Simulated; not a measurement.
SrSi₂

The calculation's input:

```
crystal:
  lattice:
    - [-2.1960308048, 2.1960308048, 6.8576640737]
    - [2.1960308048, -2.1960308048, 6.8576640737]
    - [2.1960308048, 2.1960308048, -6.8576640737]
  atoms:
    - { symbol: Sr, position: [0.0, 0.0, 0.0] }
    - { symbol: Sr, position: [0.75, 0.25, 0.5] }
    - { symbol: Si, position: [0.4044175727, 0.4044175727, 0.0] }
    - { symbol: Si, position: [0.1544175727, 0.6544175727, 0.5] }
    - { symbol: Si, position: [0.3455824273, 0.8455824273, 0.5] }
    - { symbol: Si, position: [0.5955824273, 0.5955824273, 0.0] }
basis:
  ecutwfc: 420
kpoints:
  mp_grid: { grid: [12, 12, 12] }
hamiltonian:
  xc: pbesol
scf:
  occupations: { method: gaussian, width: 0.15 }
output:
  forces: true
  stress: true
  eigenvalues: true
  write_density: true
  write_potential: true
  elf: true
  volumetric_format: npy
```

Command:

```sh
dft run input.yaml --threads 4 --pin off --max-ram 8192MiB --backend cpu --events-out ev --progress --plain --runs-dir out
```

Below, planes, directions and counts refer to the conventional cell (a = 4.39 Å, b = 4.39 Å, c = 13.72 Å, α = 90.00°, β = 90.00°, γ = 90.00°).

Space group I4₁/amd; changed on purpose from its base cell (shift of Si3 along [0 0 1], its symmetry partners moved alike: -0.150 A in the relaxed cell; c/a of the conventional cell at fixed volume 3.1228); not relaxed (largest force 2.0 eV/Å).

Theory: DFT PBEsol, scalar-relativistic, plane waves, PAW.

The density is the valence pseudo-density of a PAW calculation; it isn't the true density close to the nuclei.

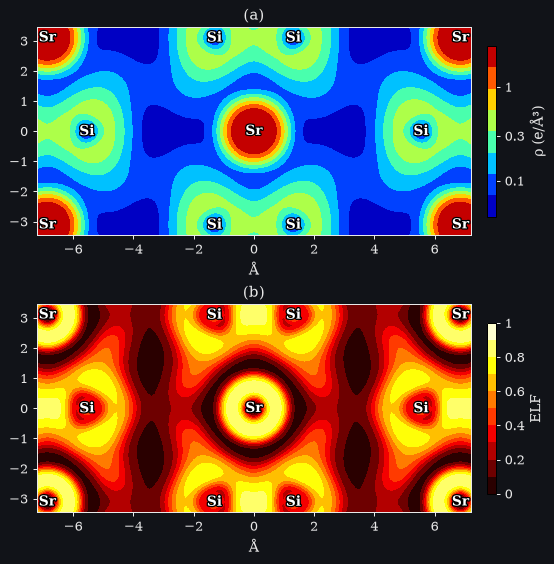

Figure 1. (a) valence charge density (pseudo); (b) electron localisation function on the (110) plane of the conventional cell.

> Read the bonding off the picture.

- The section cuts through Sr and Si sites.
- Sr–Si (3.37 Å): the density is about 0.11 e/Å³ at the midpoint; the ELF peaks at about 0.70 in the valence shell of Si, 1.0 Å from its nucleus, and drops to about 0.05 between the two atoms.
- Between the atoms the lowest density in this plane is 0.05 e/Å³.
- The features right at Sr lie inside the PAW spheres, where the map follows smoothed inner orbitals and isn't to be read closely.

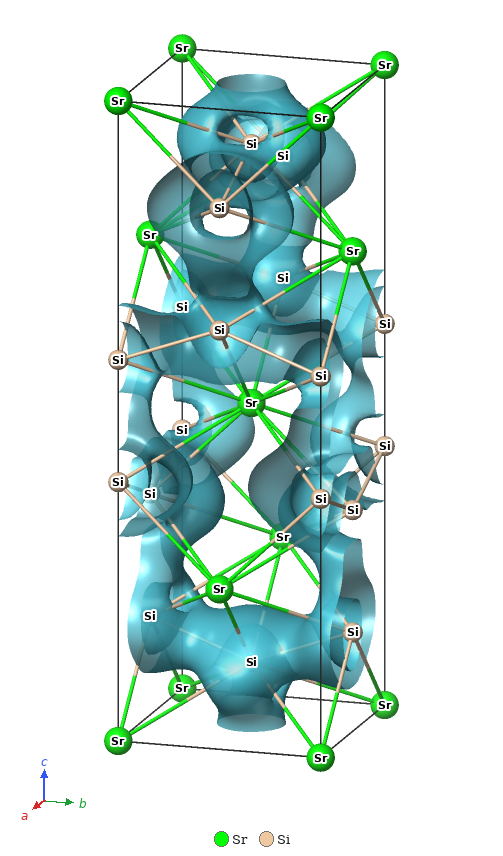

Figure 2. Isosurface of the electron localisation function at 0.65 (cyan), seen slightly off an axis. Core shells and regions of very low density are left out. Sticks mark near contacts.

> Describe the localisation domains.

The ELF exceeds this value in one network that runs through the whole crystal, counted in one cell of 12 atoms. Regions shared between cells count once. Profiles from the grid: Si–Si (2.34 Å): the ELF peaks at about 0.80 between the atoms. Sr–Si (3.05 Å): the ELF peaks at about 0.80 in the valence shell of Si, 1.0 Å from its nucleus, and drops to about 0.10 between the two atoms.

> Metal or insulator at this level of theory?

It is metallic or semimetallic at this level of theory: no gap opens.

Cost: the PBEsol single point behind this (6 atoms in its input) took 4 s of wall time on 4 threads of AMD EPYC 9R45 (Zen 5), with a peak memory of 0.75 GiB. The host was shared, so the time is rough. The program was a development build.
